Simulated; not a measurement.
# Calculations on Zr$_{2}$Cu

**1. A change**

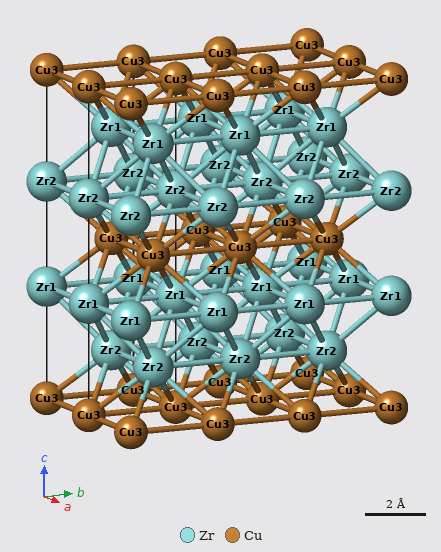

The starting point is a symmetric starting cell of Zr2Cu. A ball-and-stick model of the conventional cell (2 times the calculation's cell), repeated 2 × 3 × 1 with one cell outlined, seen from a free direction. Lengths and directions refer to the drawn axes.

The calculation used DFT PBEsol, scalar-relativistic, plane waves, PAW. Set-up: plane-wave cutoff 420 eV; k-point mesh 18 × 18 × 18; occupations gaussian; smearing width 0.1 eV; no spin polarisation.

Change: The cell is strained by −0.6 % along c and +0.9 % across it (volume +1.1 %) and the Zr atoms are displaced by 0.30 Å relative to the cell: Zr1 0.30 Å along +c. No relaxation follows. The starting cell wasn't computed here and needn't be at equilibrium, so pressure and forces aren't due to the change alone.

Q: What does the calculation give for the changed structure?

A: Some distances before and after: Zr–Zr 3.579 → 2.947 Å, Zr–Zr 3.039 → 3.475 Å, Cu–Zr 2.896 → 2.729 Å, Zr–Zr 3.220 → 3.248 Å. New contacts form: Zr1–Zr2 (3.58 → 2.95 Å). The space group stays I4/mmm (No. 139). The pressure is −1.0 GPa (not all of it need come from the change, since the unchanged cell can be under pressure at this level too). The principal stresses (compression positive) are −1.3 GPa along c and −0.9 GPa across it. The largest forces, 2.4 eV/Å, act on Zr1 and Zr2; on Zr1 it points along −c. The forces point straight back along the displacements (cosine −1.00).

Drawn alike, the variant:

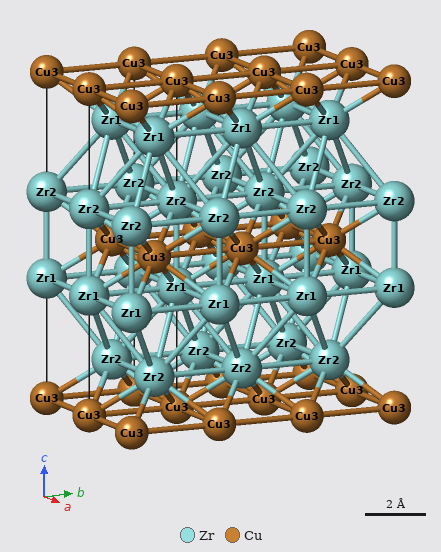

**2. Distortion**

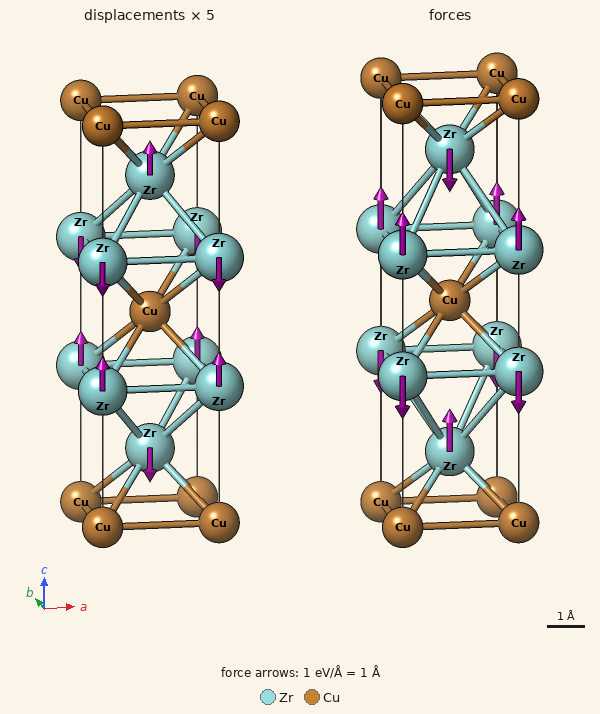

Left: a symmetric starting cell of Zr2Cu, with purple arrows for the displacements applied to it (without the part that the change of the cell carries along). Right: the displaced structure with the computed forces. Besides, the cell is strained by +5.6 % along c and −0.4 % across it (volume +4.7 %). A ball-and-stick model of the conventional cell (2 times the calculation's cell), seen slightly off an axis. Lengths and directions refer to the drawn axes.

Method: DFT PBEsol, scalar-relativistic, plane waves, PAW. Settings: plane-wave cutoff 420 eV; k-point mesh 18 × 18 × 18; occupations gaussian; smearing width 0.1 eV; no spin polarisation.

Question: How do the forces relate to the distortion?

Answer: The Zr atoms are displaced by 0.19 Å relative to the cell. No relaxation follows. The starting cell wasn't computed here and needn't be at equilibrium, so pressure and forces aren't due to the change alone. The pressure is −7.7 GPa (not all of it need come from the change, since the unchanged cell can be under pressure at this level too). The principal stresses (compression positive) are −9.9 GPa along c and −6.6 GPa across it. The largest forces, 1.2 eV/Å, act on 2 Zr atoms of the calculation's cell. The forces point straight back along the displacements (cosine −1.00). Near-neighbour distances before and after: Zr–Zr 3.039 → 3.385 Å, Cu–Zr 2.896 → 2.831 Å, Zr–Zr 3.220 → 3.207 Å, Cu–Cu 3.220 → 3.207 Å. The space group stays I4/mmm (No. 139).

**3. Distortion**

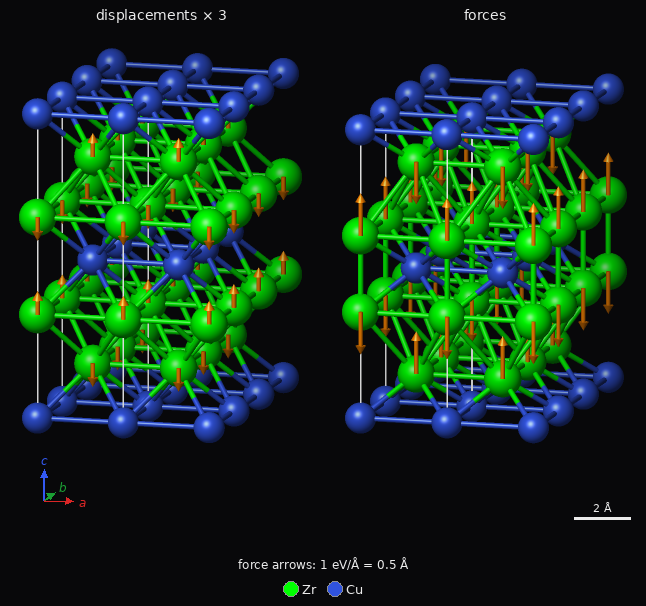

Left: a symmetric starting cell of Zr$_{2}$Cu, with orange arrows for the displacements applied to it (without the part that the change of the cell carries along). Right: the displaced structure with the computed forces. Besides, the cell is strained by −5.2 % along c and +0.8 % across it (volume −3.8 %). A ball-and-stick model of the conventional cell (2 times the calculation's cell), repeated 2 × 3 × 1 with one cell outlined, seen slightly off an axis. Lengths and directions refer to the drawn axes.

Level of theory: DFT r2SCAN, scalar-relativistic, plane waves, PAW. Set-up: plane-wave cutoff 500 eV; k-point mesh 18 × 18 × 18; occupations gaussian; smearing width 0.1 eV; no spin polarisation.

Where do the forces point?

Answer. The Zr atoms are displaced by 0.29 Å relative to the cell. No relaxation follows. The starting cell wasn't computed here and needn't be at equilibrium, so pressure and forces aren't due to the change alone. Near-neighbour distances before and after: Zr–Zr 3.579 → 2.811 Å, Zr–Zr 3.039 → 3.385 Å, Cu–Zr 2.896 → 2.691 Å, Zr–Zr 3.220 → 3.245 Å. New contacts form: Zr–Zr (3.58 → 2.81 Å). The space group stays I4/mmm (No. 139). The pressure is 8.3 GPa (not all of it need come from the change, since the unchanged cell can be under pressure at this level too). The principal stresses (compression positive) are 8.7 GPa along c and 8.1 GPa across it. The largest forces, 3.1 eV/Å, act on 2 Zr atoms of the calculation's cell. The forces point straight back along the displacements (cosine −1.00).

Wall-clock times with 3 atoms in the input: PBEsol single point (2 runs), 15 to 18 s each; r2SCAN single point, 38 s. They ran on one thread (processor not recorded). Launch command: `dft run input.yaml --threads 1 --pin off --max-ram 1331MiB --backend cpu --events-out ev --progress --plain --runs-dir out`. The times give a sense of scale, and aren't a controlled comparison. The program was a development build.
